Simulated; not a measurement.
# HgO2: a relaxation, part 2 of 3

Aim: for HgO2, relax the bulk.

DFT PBE+D3(BJ), scalar-relativistic, plane waves, PAW. Earlier steps stand in the parts before.

### 3 Coarse relaxation

Input file input.yaml:

```yaml
crystal:
  lattice:
    - [2.2351002869, -2.7296003504, 0.0]
    - [2.2351002869, 2.7296003504, 0.0]
    - [-1.113750143, 0.0, 3.3383104286]
  atoms:
    - { symbol: Hg, position: [0.0, 0.0, 0.0] }
    - { symbol: O, position: [0.476, 0.476, 0.28] }
    - { symbol: O, position: [0.524, 0.524, 0.72] }
basis:
  ecutwfc: 420
kpoints:
  mp_grid: { grid: [6, 6, 6] }
hamiltonian:
  xc: pbe
  dispersion: d3bj
scf:
  occupations: { method: gaussian, width: 0.1 }
output:
  forces: true
  stress: true
  eigenvalues: true
relax:
  adjacent_minimum: "off"
  f_tol: 0.05
  max_steps: 80
  cell: { stress_tol: 0.5 }
```

Started as:

```
$ dft run input.yaml --threads 4 --pin off --max-ram 7168MiB --backend cpu --events-out ev --progress --plain --runs-dir out
```

Output:

```text
Warning: RAYON_NUM_THREADS=4 ignored (pool sized by the plan → 4); use --threads N
Engine: dft, x86_64-unknown-linux-gnu
Pseudopotentials: kind: paw
Pseudopotential: Hg, paw, valence charge 20, recommended cutoff 420 eV (normal), Hg.paw
Pseudopotential: O, paw, valence charge 6, recommended cutoff 420 eV (normal), O.paw
Functional definition: PBE
  parameter kappa = 0.804
  parameter beta = 0.06672455060314922
  exchange = pbe_x(kappa = kappa, mu = beta*pi^2/3)
  correlation = pbe_c(beta = beta)
Crystal: 3 atoms, lattice volume = 40.734 Å³
Basis set: ecut = 420 eV, 785 PW (Γ), exchange–correlation on 48×48×48 points (8 copies of the dense FFT grid, shifted against one another)
Bands: 20, of which v1, the nominal top of the filled ones, is band 16 counted from 1 (15 counted from 0)
Symmetry: 4 space group operations
Space group: C2/m (ITA 12), of the structure as read, at distance tolerance 3.4e-5 Å
k-points: 68 of 216
Non-local potential: Hg, projectors of the file, l = 0: 3, l = 1: 2, l = 2: 2, l = 3: 1
Non-local potential: O, projectors of the file, l = 0: 2, l = 1: 2, l = 2: 1
PAW form: soft (Blöchl's): semilocal exchange-correlation on the pseudo side does not see the compensation charge
PAW one-centre angular grid: Hg, 590 points (default); XC on 64 Gauss nodes
PAW one-centre angular grid: O, 110 points (default); XC on 64 Gauss nodes
Initial density: superposition of atomic densities (neutral atoms: chi_scale 0, normalization atom), corrected by the library's trained network
Initial wavefunctions: pseudopotential atomic-orbital guess
Functional: x = pbe(κ = 0.804, μ = 0.2195149727645171), c = pbe(β = 0.06672455060314922)
SCF iter   1: F=—  HF=-14943.167494 eV  |F-HF|=—  |Δ(HF+E_count)|=         —  Δρ=3.89e-3  dr2=2.43e-3  ethr=1.77e-3  ⟨swp⟩=5.5  Hψ=5945  notcnv=0
preconditioner: auto → none  [insulator: Δε(μ)=0.399 eV  Ē_g=12.678 eV  σ=0.100 eV  W_gap=0.99  n_scr=12 (ndim 8)  ℏωp=28.5 eV  f_vac=0.052  D(μ)=0.00/eV (n_scr^D=0)  ε∞_Penn≈6.1]
SCF iter   2: F=—  HF=-14943.169489 eV  |F-HF|=—  |Δ(HF+E_count)|=   1.99e-3  Δρ=2.33e-3  dr2=8.55e-4  ethr=7.60e-6  ⟨swp⟩=2.1  Hψ=2716  notcnv=0
SCF iter   3: F=—  HF=-14943.169581 eV  |F-HF|=—  |Δ(HF+E_count)|=   9.23e-5  Δρ=9.63e-4  dr2=1.94e-4  ethr=2.67e-6  ⟨swp⟩=2.0  Hψ=2121  notcnv=0
SCF iter   4: F=—  HF=-14943.169642 eV  |F-HF|=—  |Δ(HF+E_count)|=   6.13e-5  Δρ=1.66e-4  dr2=2.70e-6  ethr=6.06e-7  ⟨swp⟩=2.4  Hψ=1973  notcnv=0
SCF iter   5: F=—  HF=-14943.169724 eV  |F-HF|=—  |Δ(HF+E_count)|=   8.17e-5  Δρ=3.99e-5  dr2=1.82e-7  ethr=8.43e-9  ⟨swp⟩=2.0  Hψ=2152  notcnv=0
SCF iter   6: F=-14943.169724 eV  HF=-14943.169724 eV  |F-HF|=7.12e-9  |Δ(HF+E_count)|=   3.02e-7  Δρ=7.58e-6  dr2=8.83e-9  ethr=3.13e-10  ⟨swp⟩=5.0  Hψ=5525  notcnv=0
SCF 1 converged in 6 iterations: F = -14943.169724 eV  dr2 = 8.83e-9
relax step   1: F+E_penalty+E_count = -14943.16972418 eV  Δ(F+E_penalty+E_count) = +0.000e0 eV  max|allowed force component| = 1.366e0 eV/Å  Δτ_max = 0.0000 Å  P = +8.291 GPa  Ω = 40.734 Å³  (6 SCF iters, dr2 threshold 1.00e-7 eV, accepted)
Crystal: 3 atoms, lattice volume = 43.111 Å³
Basis set: ecut = 420 eV, 837 PW (Γ), exchange–correlation on 48×48×48 points (8 copies of the dense FFT grid, shifted against one another)
Initial density: handed on by an earlier stage of this run
Initial wavefunctions: those handed on with the density
iter 1 solved again at ethr=7.25e-5 eV; its pass at ethr=3.10e-3 eV (dr2=2.32e-2 eV) is discarded
SCF iter   1: F=—  HF=-14943.425869 eV  |F-HF|=—  |Δ(HF+E_count)|=         —  Δρ=1.59e-2  dr2=2.32e-2  ethr=7.25e-5  ⟨swp⟩=1.1  Hψ=7548  notcnv=0
preconditioner: auto → none  [insulator: Δε(μ)=0.476 eV  Ē_g=12.459 eV  σ=0.100 eV  W_gap=1.00  n_scr=12 (ndim 8)  ℏωp=27.7 eV  f_vac=0.072  D(μ)=0.00/eV (n_scr^D=0)  ε∞_Penn≈5.9]
SCF iter   2: F=—  HF=-14943.426737 eV  |F-HF|=—  |Δ(HF+E_count)|=   8.68e-4  Δρ=7.54e-3  dr2=7.40e-3  ethr=7.24e-5  ⟨swp⟩=2.2  Hψ=1934  notcnv=0
SCF iter   3: F=—  HF=-14943.426968 eV  |F-HF|=—  |Δ(HF+E_count)|=   2.31e-4  Δρ=4.08e-3  dr2=2.33e-3  ethr=2.31e-5  ⟨swp⟩=2.2  Hψ=2122  notcnv=0
SCF iter   4: F=—  HF=-14943.426850 eV  |F-HF|=—  |Δ(HF+E_count)|=   1.18e-4  Δρ=4.10e-4  dr2=1.77e-5  ethr=7.29e-6  ⟨swp⟩=1.5  Hψ=2078  notcnv=0
SCF iter   5: F=—  HF=-14943.426858 eV  |F-HF|=—  |Δ(HF+E_count)|=   8.21e-6  Δρ=7.74e-5  dr2=6.21e-7  ethr=5.54e-8  ⟨swp⟩=2.3  Hψ=2009  notcnv=0
SCF iter   6: F=-14943.426859 eV  HF=-14943.426859 eV  |F-HF|=1.94e-9  |Δ(HF+E_count)|=   2.48e-7  Δρ=1.38e-5  dr2=2.63e-8  ethr=9.37e-10  ⟨swp⟩=5.0  Hψ=5578  notcnv=0
SCF 2 converged in 6 iterations: F = -14943.426859 eV  dr2 = 2.63e-8
relax step   2: F+E_penalty+E_count = -14943.42685859 eV  Δ(F+E_penalty+E_count) = -2.571e-1 eV  max|allowed force component| = 8.632e-1 eV/Å  Δτ_max = 0.0418 Å  P = +2.563 GPa  Ω = 43.111 Å³  energy of the carried Pulay correction = -9.509e-3 eV  (6 SCF iters, dr2 threshold 3.00e-7 eV, accepted)
Crystal: 3 atoms, lattice volume = 43.636 Å³
Basis set: ecut = 420 eV, 855 PW (Γ), exchange–correlation on 48×48×48 points (8 copies of the dense FFT grid, shifted against one another)
iter 1 solved again at ethr=7.66e-5 eV; its pass at ethr=3.10e-3 eV (dr2=2.45e-2 eV) is discarded
SCF iter   1: F=—  HF=-14943.547706 eV  |F-HF|=—  |Δ(HF+E_count)|=         —  Δρ=1.92e-2  dr2=2.48e-2  ethr=7.66e-5  ⟨swp⟩=1.0  Hψ=7550  notcnv=0
preconditioner: auto → none  [insulator: Δε(μ)=0.566 eV  Ē_g=12.483 eV  σ=0.100 eV  W_gap=1.00  n_scr=12 (ndim 8)  ℏωp=27.5 eV  f_vac=0.078  D(μ)=0.00/eV (n_scr^D=0)  ε∞_Penn≈5.9]
SCF iter   2: F=—  HF=-14943.547805 eV  |F-HF|=—  |Δ(HF+E_count)|=   9.87e-5  Δρ=8.60e-3  dr2=4.49e-3  ethr=7.66e-5  ⟨swp⟩=1.0  Hψ=1360  notcnv=0
SCF iter   3: F=—  HF=-14943.548995 eV  |F-HF|=—  |Δ(HF+E_count)|=   1.19e-3  Δρ=1.26e-3  dr2=2.05e-4  ethr=1.40e-5  ⟨swp⟩=2.0  Hψ=1536  notcnv=0
SCF iter   4: F=—  HF=-14943.549153 eV  |F-HF|=—  |Δ(HF+E_count)|=   1.58e-4  Δρ=4.97e-4  dr2=8.40e-5  ethr=6.42e-7  ⟨swp⟩=2.0  Hψ=2176  notcnv=0
SCF iter   5: F=—  HF=-14943.549134 eV  |F-HF|=—  |Δ(HF+E_count)|=   1.94e-5  Δρ=1.34e-4  dr2=2.08e-6  ethr=2.63e-7  ⟨swp⟩=2.2  Hψ=1791  notcnv=0
SCF iter   6: F=-14943.549134 eV  HF=-14943.549134 eV  |F-HF|=9.15e-8  |Δ(HF+E_count)|=   6.43e-7  Δρ=4.09e-5  dr2=2.89e-7  ethr=9.37e-10  ⟨swp⟩=5.3  Hψ=5684  notcnv=0
SCF 3 converged in 6 iterations: F = -14943.549134 eV  dr2 = 2.89e-7
relax step   3: F+E_penalty+E_count = -14943.54913412 eV  Δ(F+E_penalty+E_count) = -1.223e-1 eV  max|allowed force component| = 4.295e-1 eV/Å  Δτ_max = 0.0407 Å  P = +1.298 GPa  Ω = 43.636 Å³  energy of the carried Pulay correction = -1.154e-2 eV  (6 SCF iters, dr2 threshold 3.00e-7 eV, accepted)
[... from here on, the SCF cycles and remarks between the steps are left out ...]
relax step   4: F+E_penalty+E_count = -14943.58280768 eV  Δ(F+E_penalty+E_count) = -3.367e-2 eV  max|allowed force component| = 2.501e-1 eV/Å  Δτ_max = 0.0452 Å  P = -0.536 GPa  Ω = 44.687 Å³  energy of the carried Pulay correction = -1.552e-2 eV  (6 SCF iters, dr2 threshold 3.00e-7 eV, accepted)
relax step   5: F+E_penalty+E_count = -14943.58863677 eV  Δ(F+E_penalty+E_count) = -5.829e-3 eV  max|allowed force component| = 1.039e-1 eV/Å  Δτ_max = 0.0048 Å  P = +0.097 GPa  Ω = 44.096 Å³  energy of the carried Pulay correction = -1.329e-2 eV  (5 SCF iters, dr2 threshold 3.00e-7 eV, accepted)
relax step   6: F+E_penalty+E_count = -14943.58780309 eV  Δ(F+E_penalty+E_count) = +8.337e-4 eV  max|allowed force component| = 1.693e-1 eV/Å  Δτ_max = 0.0012 Å  P = -0.665 GPa  Ω = 44.198 Å³  energy of the carried Pulay correction = -1.368e-2 eV  (5 SCF iters, dr2 threshold 3.00e-7 eV, rejected (line search))
relax step   7: F+E_penalty+E_count = -14943.58966725 eV  Δ(F+E_penalty+E_count) = -1.030e-3 eV  max|allowed force component| = 4.506e-3 eV/Å  Δτ_max = 0.0008 Å  P = -0.002 GPa  Ω = 44.002 Å³  energy of the carried Pulay correction = -1.294e-2 eV  (6 SCF iters, accepted)
relax step   8: F+E_penalty+E_count = -14943.62457449 eV  Δ(F+E_penalty+E_count) = -3.491e-2 eV  max|allowed force component| = 2.083e-2 eV/Å  Δτ_max = 0.0000 Å  P = +1.029 GPa  Ω = 44.002 Å³  stress off target by 2.42e0 GPa  SCF on the basis re-selected at this cell (its energy is not comparable with the rows above)  (6 SCF iters)
relax step   9: F+E_penalty+E_count = -14943.63273360 eV  Δ(F+E_penalty+E_count) = -8.159e-3 eV  max|allowed force component| = 2.932e-2 eV/Å  Δτ_max = 0.0080 Å  P = +0.523 GPa  Ω = 44.621 Å³  energy of the carried Pulay correction = -1.790e-3 eV  (6 SCF iters, dr2 threshold 3.00e-7 eV, accepted)
relax step  10: F+E_penalty+E_count = -14943.63501784 eV  Δ(F+E_penalty+E_count) = -2.284e-3 eV  max|allowed force component| = 1.472e-2 eV/Å  Δτ_max = 0.0149 Å  P = +0.078 GPa  Ω = 45.428 Å³  energy of the carried Pulay correction = -4.733e-3 eV  (6 SCF iters, dr2 threshold 3.00e-7 eV, accepted)
relax step  11: F+E_penalty+E_count = -14943.64268949 eV  Δ(F+E_penalty+E_count) = -7.672e-3 eV  max|allowed force component| = 1.115e-2 eV/Å  Δτ_max = 0.0000 Å  P = +0.143 GPa  Ω = 45.428 Å³  stress off target by 7.06e-1 GPa  SCF on the basis re-selected at this cell (its energy is not comparable with the rows above)  (5 SCF iters)
relax step  12: F+E_penalty+E_count = -14943.64663617 eV  Δ(F+E_penalty+E_count) = -3.947e-3 eV  max|allowed force component| = 3.026e-2 eV/Å  Δτ_max = 0.0102 Å  P = +0.135 GPa  Ω = 45.587 Å³  energy of the carried Pulay correction = -1.921e-4 eV  (5 SCF iters, dr2 threshold 3.00e-7 eV, accepted)
relax step  13: F+E_penalty+E_count = -14943.64807246 eV  Δ(F+E_penalty+E_count) = -1.436e-3 eV  max|allowed force component| = 3.870e-2 eV/Å  Δτ_max = 0.0310 Å  P = +0.066 GPa  Ω = 46.026 Å³  energy of the carried Pulay correction = -1.237e-3 eV  (7 SCF iters, accepted)
relax step  14: F+E_penalty+E_count = -14943.65681967 eV  Δ(F+E_penalty+E_count) = -8.747e-3 eV  max|allowed force component| = 3.479e-2 eV/Å  Δτ_max = 0.0000 Å  P = +0.242 GPa  Ω = 46.026 Å³  stress off target by 8.32e-1 GPa  SCF on the basis re-selected at this cell (its energy is not comparable with the rows above)  (6 SCF iters)
relax step  15: F+E_penalty+E_count = -14943.66384363 eV  Δ(F+E_penalty+E_count) = -7.024e-3 eV  max|allowed force component| = 2.224e-2 eV/Å  Δτ_max = 0.0223 Å  P = +0.160 GPa  Ω = 46.146 Å³  energy of the carried Pulay correction = +3.288e-4 eV  (6 SCF iters, dr2 threshold 3.00e-7 eV, accepted)
relax step  16: F+E_penalty+E_count = -14943.66361461 eV  Δ(F+E_penalty+E_count) = +2.290e-4 eV  max|allowed force component| = 1.671e-2 eV/Å  Δτ_max = 0.0149 Å  P = +0.009 GPa  Ω = 46.440 Å³  energy of the carried Pulay correction = -4.535e-4 eV  (7 SCF iters, accepted)
relax step  17: F+E_penalty+E_count = -14943.67126966 eV  Δ(F+E_penalty+E_count) = -7.655e-3 eV  max|allowed force component| = 1.382e-2 eV/Å  Δτ_max = 0.0000 Å  P = +0.208 GPa  Ω = 46.440 Å³  stress off target by 7.66e-1 GPa  SCF on the basis re-selected at this cell (its energy is not comparable with the rows above)  (6 SCF iters)
relax step  18: F+E_penalty+E_count = -14943.67766235 eV  Δ(F+E_penalty+E_count) = -6.393e-3 eV  max|allowed force component| = 5.014e-2 eV/Å  Δτ_max = 0.0186 Å  P = +0.633 GPa  Ω = 46.449 Å³  energy of the carried Pulay correction = +1.296e-3 eV  (6 SCF iters, dr2 threshold 3.00e-7 eV, accepted)
relax step  19: F+E_penalty+E_count = -14943.66856370 eV  Δ(F+E_penalty+E_count) = +9.099e-3 eV  max|allowed force component| = 1.445e-1 eV/Å  Δτ_max = 0.0142 Å  P = -1.549 GPa  Ω = 47.863 Å³  energy of the carried Pulay correction = -3.771e-3 eV  (6 SCF iters, dr2 threshold 3.00e-7 eV, rejected (line search))
relax step  20: F+E_penalty+E_count = -14943.67766350 eV  Δ(F+E_penalty+E_count) = -1.149e-6 eV  max|allowed force component| = 3.710e-2 eV/Å  Δτ_max = 0.0048 Å  P = +0.073 GPa  Ω = 46.903 Å³  energy of the carried Pulay correction = -3.867e-4 eV  (7 SCF iters, accepted)
relax step  21: F+E_penalty+E_count = -14943.68211259 eV  Δ(F+E_penalty+E_count) = -4.449e-3 eV  max|allowed force component| = 3.803e-2 eV/Å  Δτ_max = 0.0000 Å  P = +0.156 GPa  Ω = 46.903 Å³  stress off target by 5.08e-1 GPa  SCF on the basis re-selected at this cell (its energy is not comparable with the rows above)  (5 SCF iters)
relax step  22: F+E_penalty+E_count = -14943.68538494 eV  Δ(F+E_penalty+E_count) = -3.272e-3 eV  max|allowed force component| = 2.223e-2 eV/Å  Δτ_max = 0.0168 Å  P = +0.140 GPa  Ω = 47.088 Å³  energy of the carried Pulay correction = -2.486e-4 eV  (6 SCF iters, dr2 threshold 3.00e-7 eV, accepted)
relax step  23: F+E_penalty+E_count = -14943.68680590 eV  Δ(F+E_penalty+E_count) = -1.421e-3 eV  max|allowed force component| = 1.463e-2 eV/Å  Δτ_max = 0.0146 Å  P = +0.078 GPa  Ω = 47.309 Å³  energy of the carried Pulay correction = -5.333e-4 eV  (6 SCF iters, dr2 threshold 3.00e-7 eV, accepted)
Basis set: ecut = 420 eV, 915 PW (Γ), exchange–correlation on 50×50×64 points (8 copies of the dense FFT grid, shifted against one another)
iter 1 solved again at ethr=2.64e-7 eV; its pass at ethr=3.10e-3 eV (dr2=8.44e-5 eV) is discarded
SCF iter   1: F=—  HF=-14943.690812 eV  |F-HF|=—  |Δ(HF+E_count)|=         —  Δρ=4.75e-4  dr2=1.10e-5  ethr=2.64e-7  ⟨swp⟩=3.0  Hψ=9256  notcnv=0
preconditioner: auto → none  [insulator: Δε(μ)=0.207 eV  Ē_g=12.376 eV  σ=0.100 eV  W_gap=0.86  n_scr=12 (ndim 8)  ℏωp=26.4 eV  f_vac=0.148  D(μ)=0.07/eV (n_scr^D=0)  ε∞_Penn≈5.6]
SCF iter   2: F=—  HF=-14943.691294 eV  |F-HF|=—  |Δ(HF+E_count)|=   4.83e-4  Δρ=2.30e-4  dr2=2.95e-6  ethr=3.44e-8  ⟨swp⟩=2.1  Hψ=2126  notcnv=0
SCF iter   3: F=—  HF=-14943.691442 eV  |F-HF|=—  |Δ(HF+E_count)|=   1.48e-4  Δρ=9.62e-5  dr2=2.89e-6  ethr=9.22e-9  ⟨swp⟩=2.0  Hψ=2177  notcnv=0
SCF iter   4: F=—  HF=-14943.691452 eV  |F-HF|=—  |Δ(HF+E_count)|=   9.50e-6  Δρ=1.41e-5  dr2=1.97e-8  ethr=9.02e-9  ⟨swp⟩=2.2  Hψ=1867  notcnv=0
SCF iter   5: F=-14943.691452 eV  HF=-14943.691452 eV  |F-HF|=1.04e-8  |Δ(HF+E_count)|=   3.26e-7  Δρ=3.81e-6  dr2=2.38e-9  ethr=9.37e-12  ⟨swp⟩=4.5  Hψ=4710  notcnv=0
SCF 24 converged in 5 iterations: F = -14943.691452 eV  dr2 = 2.38e-9
relax step  24: F+E_penalty+E_count = -14943.69145218 eV  Δ(F+E_penalty+E_count) = -4.646e-3 eV  max|allowed force component| = 1.436e-2 eV/Å  Δτ_max = 0.0000 Å  P = +0.164 GPa  Ω = 47.309 Å³  stress off target by 4.89e-1 GPa  SCF on the basis re-selected at this cell (its energy is not comparable with the rows above)  (5 SCF iters)
basis re-selected at this cell: Δ(F+E_penalty+E_count) = -4.646e-3 eV, ΔP = +0.087 GPa vs the last step (what re-selecting the basis moved, of the pressure what is left beyond the Pulay correction that the steps carried, after the strain that the cell walked since its last selection, with what the two solves' SCF thresholds leave and, on support functions, any second-order correction that the steps lacked; it is no measure of the basis error at this ecutwfc). The dense FFT grid was sized anew with the basis: this SCF ran on 25×25×32 points, the steps before it on 24×24×30, so part of this shift can come from that change (see relax.cell in the input reference). This SCF's stress stands 4.89e-1 GPa from its target on what of the cell is left free (relax.cell.stress_tol is 5.00e-1 GPa) and its largest allowed force component is 1.44e-2 eV/Å (relax.f_tol is 5.00e-2 eV/Å): within both
SCF converged after 5 iterations
Free energy (F): -14943.691452 eV
Harris-Foulkes:  -14943.691452 eV  (|F-HF|=1.04e-8)
Internal energy: -14943.691089 eV  (E = F + TS)
E sigma→0 (E₀):  -14943.691271 eV
Entropy (-TS):   -0.000363 eV (-0.121 meV/atom)
Fermi energy:    8.653214 eV
--- Per-component energies (eV) ---
  E_band       = -512.945109
  E_kinetic    = 947.205957
  E_local      = -3744.000487  (includes V_loc(G=0)·N_el)
  E_nonlocal   = 170.816820
  E_hartree    = 1534.889031
  E_xc         = -365.013818
  E_vxc        = -446.532086  (∫ρ·V_xc dr)
  E_paw        = -10258.827897  (= ΣΔE_a)
  E_vpaw       = -510.221541  (= ΣTr[D̂ρ^β])
  E_aug_tail   = 0.005595  (compensation charges beyond the density's cutoff)
  E_ewald      = -3228.258787
  E_disp       = -0.507504  (pairwise vdW)
  E_smearing   = -0.000363  (= −TS)
  E_closure    = -0.000000  (closes the sum)
  Σ components = -14943.691452   (vs F -14943.691452, Δ=0.00e0)
--- Forces (eV/Å), atoms counted from 1 ---
  atom   1  Hg     0.00000000     0.00000000     0.00000000
  atom   2  O      0.00278901    -0.00000000    -0.01436313
  atom   3  O     -0.00278901     0.00000000     0.01436313
  max |Σ_I F_I| component: 4.34e-19 eV/Å
--- Stress (GPa, compression-positive) ---
        0.405224       0.000000      -0.142215
        0.000000      -0.159181      -0.000000
       -0.142181      -0.000000       0.247310
  P = ⅓ Tr σ = 0.1645 GPa (1.645 kbar)
--- Band table (eV; the first three rows and the last of 68) ---
  k-point 0: bands = ["-105.8096", "-54.4222", "-54.2730", "-54.1802", "-13.6918", "-7.0074", "-0.2923", "1.5299", "1.5772", "2.3968", "2.4901", "2.8160", "3.3016", "3.9966", "6.9772", "8.1558", "9.6442", "12.5202", "16.3403", "17.6224"]
  k-point 1: bands = ["-105.8096", "-54.4222", "-54.2731", "-54.1803", "-13.6334", "-7.2449", "0.1188", "1.2077", "1.4345", "2.4273", "2.4955", "2.8122", "3.8086", "4.2599", "6.9327", "8.0321", "9.2395", "12.8211", "14.7387", "17.0821"]
  k-point 2: bands = ["-105.8096", "-54.4223", "-54.2732", "-54.1803", "-13.5097", "-7.6848", "0.6284", "1.2014", "1.2234", "2.4912", "2.5006", "2.7883", "4.4223", "4.7728", "6.9068", "7.7433", "8.7562", "12.3923", "13.4381", "16.3348"]
  k-point 67: bands = ["-105.8095", "-54.4250", "-54.2739", "-54.1824", "-13.4184", "-7.5207", "0.3243", "1.4290", "1.6201", "2.3496", "2.4591", "2.6951", "4.0466", "4.9371", "6.3671", "6.5457", "11.4754", "12.4129", "13.0050", "17.0076"]
--- Relaxed structure (18 steps of the walk, 16 accepted, 6 SCFs on fresh bases) ---
  F+E_penalty+E_count = -14943.69145218 eV   max|allowed force component| = 1.436e-2 eV/Å   (the final SCF, on the basis selected at the relaxed cell)
  cell:  # Å, volume = 47.3092 Å³
    - [2.8370040172448854, -2.2244290457364984, -0.41791892825522103]
    - [2.8370040172448854, 2.2244290457364984, -0.4179189282552207]
    - [-2.0378757826205733, 2.1689923375376575e-16, 4.048523377720674]
  atoms:
    - { symbol: Hg, position: [-1.0789046216572409e-20, -1.078904621657236e-20, -4.330342931150294e-20] }
    - { symbol: O, position: [0.4481864140096016, 0.4481864140096015, 0.30928544849497275] }
    - { symbol: O, position: [0.5518135859903986, 0.5518135859903985, 0.6907145515050273] }
```

It took 25 s on 4 threads of Intel Xeon Platinum 8375C at 2.90GHz (Ice Lake), shared host; peak memory 0.45 GiB.

The steps of the relaxation:

| step | energy from step 1 (eV/cell) | largest force component (eV/Å) | pressure (GPa) | volume (Å³) |
| --- | --- | --- | --- | --- |
| 1 | 0.0000 | 1.3655 | 8.29 | 40.73 |
| 2 | -0.2571 | 0.8632 | 2.56 | 43.11 |
| 3 | -0.3794 | 0.4295 | 1.30 | 43.64 |
| 4 | -0.4131 | 0.2501 | -0.54 | 44.69 |
| 5 | -0.4189 | 0.1039 | 0.10 | 44.10 |
| 6 | -0.4181 | 0.1693 | -0.66 | 44.20 |
| 7 | -0.4199 | 0.0045 | 0.00 | 44.00 |
| 8 | -0.4549 | 0.0208 | 1.03 | 44.00 |
| 9 | -0.4630 | 0.0293 | 0.52 | 44.62 |
| 10 | -0.4653 | 0.0147 | 0.08 | 45.43 |
| 11 | -0.4730 | 0.0112 | 0.14 | 45.43 |
| 12 | -0.4769 | 0.0303 | 0.13 | 45.59 |
| 13 | -0.4783 | 0.0387 | 0.07 | 46.03 |
| 14 | -0.4871 | 0.0348 | 0.24 | 46.03 |
| 15 | -0.4941 | 0.0222 | 0.16 | 46.15 |
| 16 | -0.4939 | 0.0167 | 0.01 | 46.44 |
| 17 | -0.5015 | 0.0138 | 0.21 | 46.44 |
| 18 | -0.5079 | 0.0501 | 0.63 | 46.45 |
| 19 | -0.4988 | 0.1445 | -1.55 | 47.86 |
| 20 | -0.5079 | 0.0371 | 0.07 | 46.90 |
| 21 | -0.5124 | 0.0380 | 0.16 | 46.90 |
| 22 | -0.5157 | 0.0222 | 0.14 | 47.09 |
| 23 | -0.5171 | 0.0146 | 0.08 | 47.31 |
| 24 | -0.5217 | 0.0144 | 0.16 | 47.31 |

Step 1 is the start. Steps 8, 11, 14, 17, 21, 24 each repeat the geometry before them on a plane-wave basis chosen anew, so the energy can jump there without any move. Steps 6, 19 were tried and not accepted.

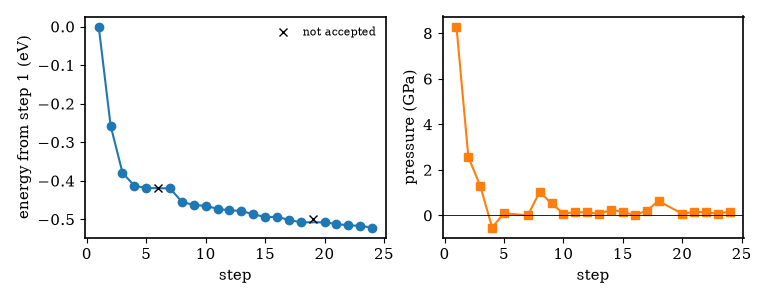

Energy and pressure along the relaxation.

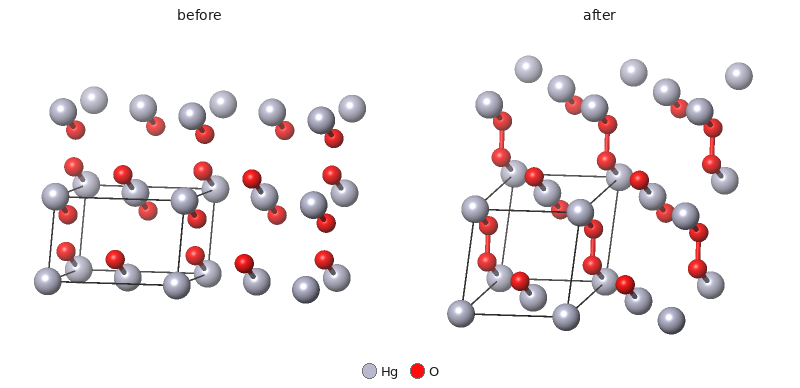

The structure before (left) and after (right) the relaxation, drawn at the same scale.

Lengths and angles in the start's conventional setting:

|  | before | after | change |
| --- | --- | --- | --- |
| a (Å) | 4.470 | 5.735 | +28.3 % |
| b (Å) | 5.459 | 4.449 | -18.5 % |
| c (Å) | 3.519 | 4.532 | +28.8 % |
| β (°) | 108.45 | 125.10 | +15.4 % |
| volume (Å³/atom) | 13.58 | 15.77 | +16.1 % |
| shortest distance (Å) | 1.494 | 1.470 | -1.6 % |
| space group (0.01 Å) | C2/m | C2/m | same |

Forces and stress were held to the start's 4 operations: a distortion of lower symmetry was not tested.

(Part 2 of 3 ends here.)
